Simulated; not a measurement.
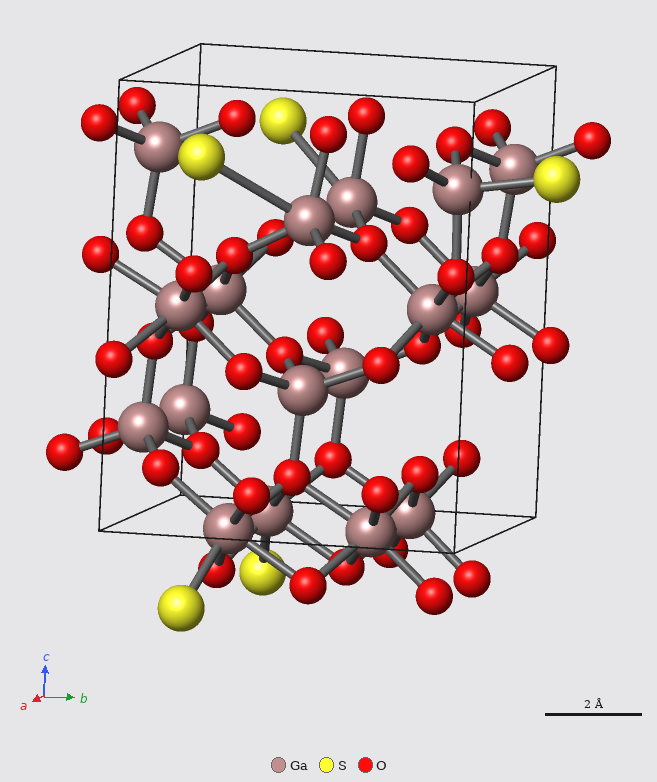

**Figure 1.** The structure as given in the input (ball-and-stick view of the cell of the calculation, seen slightly off an axis; bonded neighbours outside the cell are drawn too).

# Run report: Ga16SO23, single-point calculation (part 1 of 2)

- system: Ga16SO23 (defect cell, 40 atoms in the cell)
- method: DFT PBE, scalar-relativistic, plane waves, PAW, spin-polarised

The structure derives from an entry of the Crystallography Open Database.

Input:
```yaml
crystal:
  lattice:
    - [0.0, -6.0742, -1.0e-06]
    - [4.721011, 1.51855, 5.630009]
    - [-7.492989, 1.51855, 5.630009]
  atoms:
    - { symbol: Ga, position: [0.2000383757, 0.4893276995, 0.3101740202] }
    - { symbol: Ga, position: [0.450288674, 0.9979239728, 0.8072203541] }
    - { symbol: Ga, position: [0.7010783965, 0.4877002066, 0.312178921] }
    - { symbol: Ga, position: [0.9379478068, 0.9507939475, 0.7989733312] }
    - { symbol: Ga, position: [0.0510480298, 0.0124851765, 0.1942383538] }
    - { symbol: Ga, position: [0.3027160874, 0.5116164936, 0.6984279621] }
    - { symbol: Ga, position: [0.5508027478, 0.0102886936, 0.195268587] }
    - { symbol: Ga, position: [0.8011897881, 0.5064412988, 0.6975534498] }
    - { symbol: Ga, position: [0.0781440908, 0.8128823007, 0.4977126486] }
    - { symbol: Ga, position: [0.3426185533, 0.3237980678, 1.0074639373] }
    - { symbol: Ga, position: [0.5780362021, 0.812927751, 0.4976600469] }
    - { symbol: Ga, position: [0.8232682853, 0.3238184269, 1.0075054974] }
    - { symbol: Ga, position: [0.1745304799, 0.6848629521, 0.0067589669] }
    - { symbol: Ga, position: [0.418721239, 0.1813717803, 0.4975888132] }
    - { symbol: Ga, position: [0.672249385, 0.6898166222, 0.006593202] }
    - { symbol: Ga, position: [0.9223280889, 0.1834197394, 0.5025641577] }
    - { symbol: S, position: [0.0220023746, 0.2454567581, 0.8430670732] }
    - { symbol: O, position: [0.5296634117, 0.2299072328, 0.8884672232] }
    - { symbol: O, position: [0.278028533, 0.7221429015, 0.3885481887] }
    - { symbol: O, position: [0.7775594369, 0.7211107012, 0.385273461] }
    - { symbol: O, position: [0.2272357358, 0.2849448463, 0.602472964] }
    - { symbol: O, position: [0.7150786314, 0.2817531935, 0.6019709728] }
    - { symbol: O, position: [0.4733400602, 0.7755412766, 0.1215596393] }
    - { symbol: O, position: [0.9743365274, 0.7788914775, 0.1176072819] }
    - { symbol: O, position: [0.1400601108, 0.455383896, 0.1118648054] }
    - { symbol: O, position: [0.3899295216, 0.9539804626, 0.6094592564] }
    - { symbol: O, position: [0.6433733952, 0.4554161038, 0.1131522664] }
    - { symbol: O, position: [0.8868349886, 0.9442295239, 0.6015931381] }
    - { symbol: O, position: [0.1090337526, 0.0446229765, 0.3917543177] }
    - { symbol: O, position: [0.371283116, 0.557138702, 0.8975580901] }
    - { symbol: O, position: [0.6095899876, 0.044430464, 0.3923446646] }
    - { symbol: O, position: [0.8574842039, 0.5619324158, 0.8955239557] }
    - { symbol: O, position: [0.0630735729, 0.6232605479, 0.6334941229] }
    - { symbol: O, position: [0.5657481916, 0.6239545819, 0.6335475615] }
    - { symbol: O, position: [0.3132480494, 0.1223388284, 0.1299224023] }
    - { symbol: O, position: [0.8121459541, 0.1232538914, 0.13115811] }
    - { symbol: O, position: [0.194301268, 0.872530678, 0.8725123069] }
    - { symbol: O, position: [0.6796567434, 0.8776656926, 0.8732761525] }
    - { symbol: O, position: [0.4336684493, 0.3718143289, 0.3630156558] }
    - { symbol: O, position: [0.9362005105, 0.3721936257, 0.3670010952] }
magnetization:
  spin_polarized: true
basis:
  ecutwfc: 420
  fft_grid_basis: typed
kpoints:
  mp_grid: { grid: [2, 2, 1] }
hamiltonian:
  xc: pbe
  pseudopotentials: { kind: paw }
scf:
  occupations: { method: gaussian, width: 0.05 }
  n_extra_bands: 15
output:
  forces: true
  stress: false
  eigenvalues: true
  bader: false
  write_density: false
  volumetric_format: npy
  populations: true
  band_densities: [{ e_range: [-1.64, -1.03] }, { e_range: [1.03, 1.64] }]
  dos:
    e_range: [-30, 8]
    de: 0.02
    method: { smearing: { sigma: 0.03, scheme: gaussian } }
    projected: { site_lists: { Ga: [Ga], O: [O], S: [S] } }
checkpoint:
  read: start.run
  write: ck
  compress: false
  write_wavefunctions: false
  write_every: 100000
```

Launched with:
```bash
dft run input.yaml --threads 4 --pin off --max-ram 10240MiB --backend cpu --events-out ev --progress --plain --runs-dir out
```

The program's output:
```
Warning: checkpoint.read: spin seed differs: saved 808f87ac0b34…, current 742932df1470…; the loaded state replaces the seed-built initial guess (but the starting_ns of a DFT+U solve that opens without the state's occupation matrices), so the run may converge into the producing seed's basin, or, where the symmetry group that follows from this deck's starting moments and starting_ns does not hold the saved magnetisation, lose that magnetisation at its first build. Where atoms have moved since the state was saved, this difference can also decide whether moments are moved with them. A self-consistent run of this deck without the state starts from its starting moments and, under a DFT+U term, its starting_ns
scf.n_extra_bands = 15 over 176 filled bands (N_el = 352.0): the run solves 191 bands
Engine: dft, x86_64-unknown-linux-gnu
Pseudopotentials: kind: paw
Pseudopotential: Ga, paw, valence charge 13, recommended cutoff 420 eV (normal), Ga.paw
Pseudopotential: S, paw, valence charge 6, recommended cutoff 420 eV (normal), S.paw
Pseudopotential: O, paw, valence charge 6, recommended cutoff 420 eV (normal), O.paw
Functional definition: PBE
  parameter kappa = 0.804
  parameter beta = 0.06672455060314922
  exchange = pbe_x(kappa = kappa, mu = beta*pi^2/3)
  correlation = pbe_c(beta = beta)
Crystal: 40 atoms, lattice volume = 417.692 Å³
Basis set: ecut = 420 eV, 8183 PW (Γ), exchange–correlation on 90×108×128 points (8 copies of the dense FFT grid, shifted against one another)
Bands: 191, of which v1, the nominal top of the filled ones, is band 176 counted from 1 (175 counted from 0)
Symmetry: 1 space group operations
Space group: P1 (ITA 1), of the structure as read, at distance tolerance 7.5e-5 Å
k-points: 4
Non-local potential: Ga, projectors of the file, l = 0: 2, l = 1: 2, l = 2: 3, l = 3: 1
Non-local potential: S, projectors of the file, l = 0: 2, l = 1: 2, l = 2: 2
Non-local potential: O, projectors of the file, l = 0: 2, l = 1: 2, l = 2: 1
PAW form: soft (Blöchl's): semilocal exchange-correlation on the pseudo side does not see the compensation charge
PAW one-centre angular grid: Ga, 590 points (default); XC on 64 Gauss nodes
PAW one-centre angular grid: S, 110 points (default); XC on 64 Gauss nodes
PAW one-centre angular grid: O, 110 points (default); XC on 64 Gauss nodes
Initial density: read from a saved state, or passed on in memory by an earlier SCF of this step, an earlier step, the calling program or the single point that the run made first
Stability of the state it starts from, as read at its close in the collinear treatment: not read negative (Ritz values of 1 − χ₀K, real part plus size of imaginary part, from 0.93 to 0.99, by its mixing steps under no symmetry); its run was given moments
Initial wavefunctions: pseudopotential atomic-orbital guess
Functional: x = pbe(κ = 0.804, μ = 0.2195149727645171), c = pbe(β = 0.06672455060314922)
iter 1 solved again at ethr=5.73e-8 eV; its pass at ethr=3.10e-3 eV (dr2=2.02e-4 eV) is discarded
SCF iter   1: F=—  HF=-74493.163630 eV  |F-HF|=—  |Δ(HF+E_count)|=         —  Δρ=1.74e-6 (↑1.74e-6 ↓1.73e-6)  dr2=4.68e-8  dr2_m=4.52e-11  M=0.000 μB ∫|m|=0.000 μB  β_m=0.30  ethr=5.73e-8  ⟨swp⟩=3.2  Hψ=10044  notcnv=0
preconditioner: auto → Resta (q_TF=auto, 2.652 Å⁻¹)  ε∞=5.8  [insulator: Δε(μ)=2.073 eV  Ē_g=15.568 eV  σ=0.050 eV  W_gap=1.00  n_scr=128 (ndim 8)  ℏωp=34.1 eV  f_vac=0.009  D(μ)=0.00/eV (n_scr^D=0)  ε∞_Penn≈5.8]
spin=Collinear: Resta preconditioning applied to the charge; magnetization (m = ρ↑ − ρ↓) channel mixes plain (no charge-response kernel on spin).
SCF iter   2: F=—  HF=-74493.163453 eV  |F-HF|=—  |Δ(HF+E_count)|=   1.77e-4  Δρ=1.28e-6 (↑1.27e-6 ↓1.28e-6)  dr2=2.73e-8  dr2_m=2.60e-11  M=0.000 μB ∫|m|=0.000 μB  β_m=0.55  ethr=1.33e-11  ⟨swp⟩=7.8  Hψ=6772  notcnv=0
SCF iter   3: F=-74493.163453 eV  HF=-74493.163453 eV  |F-HF|=4.89e-9  |Δ(HF+E_count)|=   1.86e-8  Δρ=5.86e-7 (↑5.80e-7 ↓5.86e-7)  dr2=7.44e-9  dr2_m=2.91e-12  M=0.000 μB ∫|m|=0.000 μB  ethr=7.77e-12  ⟨swp⟩=1.0  Hψ=3650  notcnv=0
SCF 1 converged in 3 iterations: F = -74493.163453 eV  dr2 = 7.44e-9
  greatest PAW one-centre occupation: 0.998 electrons in one spin orbital (limit 2), on the Ga atom at site 14 (counted from 0), in its partial waves of l = 2
NSCF: frozen V_eff on 4 k-points
SCF converged after 3 iterations
Magnetization: 0.0000 μB (176.0000 up, 176.0000 down)
Absolute magnetization: 0.0000 μB (∫|ρ↑−ρ↓|, with the PAW one-centre terms)
Spin contamination: 0.0000 ħ² per cell (⟨S²⟩ above its minimum at these occupations)
Per-site moments (μB) at R_I (Å): [(9.711466746920064e-10, 0.752912352255375), (3.665429513293485e-9, 0.7546080062293052), (-8.673341873514817e-10, 0.7476344338819249), (-1.0897490109876016e-8, 0.7471503860683342), (-5.616973583526348e-10, 0.752735926139885), (-1.9745449282875197e-9, 0.7632427516580461), (-4.766996970508042e-10, 0.7521652700555171), (-2.1438011410457268e-9, 0.7573988443274131), (-4.742338760461753e-10, 0.7957999585228144), (-1.158550129548851e-8, 0.7927270930790363), (-3.543237640177719e-10, 0.7960807282910146), (-1.1293297885205907e-8, 0.7934097245707371), (2.9725347513415043e-9, 0.7903680986258861), (-2.221023025372188e-9, 0.7871825444275007), (1.246724175837844e-9, 0.7882806586465465), (-9.474704379930112e-10, 0.7962763662448601), (-3.619666185346596e-7, 0.9002094567721577), (-5.341779158427335e-8, 0.7546080062293052), (7.015011844541724e-9, 0.752912352255375), (1.3619360115258875e-8, 0.7476344338819249), (2.8845003349334267e-8, 0.7632427516580461), (2.8860090407897908e-8, 0.7573988443274131), (2.2407887441733265e-8, 0.7521652700555171), (2.088040692272563e-8, 0.752735926139885), (-3.354428385516079e-8, 0.7681082826016884), (2.6951325124497656e-8, 0.7690418035356179), (3.115591220514541e-8, 0.7704553500276005), (-1.38512837557229e-8, 0.7622910539561969), (1.2666115069183415e-8, 0.7646306789631006), (1.2981209152174851e-9, 0.7750610086172484), (1.2438773078271143e-8, 0.763422031080591), (3.739239751196413e-9, 0.7750179230755084), (2.1457297769115095e-8, 0.7636262171136731), (2.192158907529831e-8, 0.7642103011679695), (2.1344516002552366e-8, 0.7592546747655539), (1.9685567037866263e-8, 0.758879842947315), (1.3058341726299165e-8, 0.7487901901665327), (1.8355937297235824e-8, 0.7471503860683342), (2.070959146628314e-8, 0.751899765221894), (1.8069705602913927e-8, 0.7541241960744075)]
Free energy (F): -74493.163453 eV
Harris-Foulkes:  -74493.163453 eV  (|F-HF|=4.89e-9)
Internal energy: -74493.163453 eV  (E = F + TS)
E sigma→0 (E₀):  -74493.163453 eV
Fermi energy:    10.101001 eV
--- Per-component energies (eV) ---
  E_band       = -239.038656
  E_kinetic    = 6036.862047
  E_local      = -36037.201000  (includes V_loc(G=0)·N_el)
  E_nonlocal   = 8065.721853
  E_hartree    = 16259.672793
  E_xc         = -2882.959643
  E_vxc        = -3167.124827  (∫ρ·V_xc dr)
  E_paw        = -36209.506978  (= ΣΔE_a)
  E_vpaw       = -7656.694514  (= ΣTr[D̂ρ^β])
  E_aug_tail   = 0.055151  (compensation charges beyond the density's cutoff)
  E_ewald      = -29725.807676
  E_smearing   = -0.000000  (= −TS)
  E_closure    = -0.000000  (closes the sum)
  Σ components = -74493.163453   (vs F -74493.163453, Δ=0.00e0)
--- Forces (eV/Å), atoms counted from 1 ---
  atom   1  Ga    -0.01008319    -0.00007998    -0.00102994
  atom   2  Ga    -0.00177843    -0.00781219    -0.01088618
  atom   3  Ga    -0.01794804    -0.00271923    -0.00664127
  atom   4  Ga     0.03307065     0.00795558     0.02109639
  atom   5  Ga     0.00356565    -0.00125168     0.01832144
  atom   6  Ga    -0.00528718     0.01183616    -0.01424401
  atom   7  Ga    -0.00129158     0.00213868     0.01805731
  atom   8  Ga    -0.00725225    -0.01199601    -0.02449964
  atom   9  Ga     0.01811416    -0.00076630    -0.01209334
  atom  10  Ga    -0.01655519     0.01153599     0.01033129
  atom  11  Ga     0.02199296     0.00317529    -0.01581503
  atom  12  Ga    -0.01770301    -0.00771725     0.01367819
  atom  13  Ga    -0.02517674    -0.00074751     0.02314188
  atom  14  Ga     0.02021928     0.00154408    -0.01682256
  atom  15  Ga    -0.01939504     0.00416288     0.01434579
  atom  16  Ga     0.03528657    -0.00295758    -0.01784092
  atom  17  S      0.01435396    -0.01956339    -0.02407815
  atom  18  O      0.00498360     0.00037149    -0.00152980
  atom  19  O     -0.00405939    -0.00026398     0.00424454
  atom  20  O      0.00271776     0.00001348     0.00383503
  atom  21  O     -0.02458482     0.01941401     0.02190345
  atom  22  O     -0.02135689    -0.01010898     0.02480339
  atom  23  O      0.01008236    -0.00266737    -0.01802451
  atom  24  O      0.00722969     0.00285539    -0.01552596
  atom  25  O      0.02340099    -0.00122899    -0.01746868
  atom  26  O     -0.01287439    -0.00092642     0.01081058
  atom  27  O      0.01980305     0.00320853    -0.01250025
  atom  28  O     -0.03195564    -0.00273622     0.02893749
  atom  29  O     -0.00902434    -0.00502465     0.00357777
  atom  30  O      0.00611712     0.00153306    -0.00038781
  atom  31  O      0.00151092     0.00567677    -0.00644265
  atom  32  O     -0.00015280     0.00116871    -0.00177535
  atom  33  O     -0.00555093     0.00130585     0.00584787
  atom  34  O     -0.01218101     0.00064807     0.00280837
  atom  35  O      0.00476603    -0.00195018    -0.00294224
  atom  36  O      0.00459679     0.00097113    -0.00715696
  atom  37  O      0.00509227    -0.01747437    -0.00184183
  atom  38  O      0.00076055     0.01600803    -0.00365513
  atom  39  O     -0.00122064     0.00234689     0.00166443
  atom  40  O      0.00776714     0.00012174     0.00578197
  max |Σ_I F_I| component: 1.50e-5 eV/Å
--- Band table (eV; the first three rows and the last of 8) ---
```

Timing: the run behind this (40 atoms in its input, 3 SCF iterations) took 22 s of wall time on 4 threads of Intel Xeon 6975P-C (Granite Rapids), with a peak memory of 2.4 GiB. The host was shared with other jobs. The program was a development build.
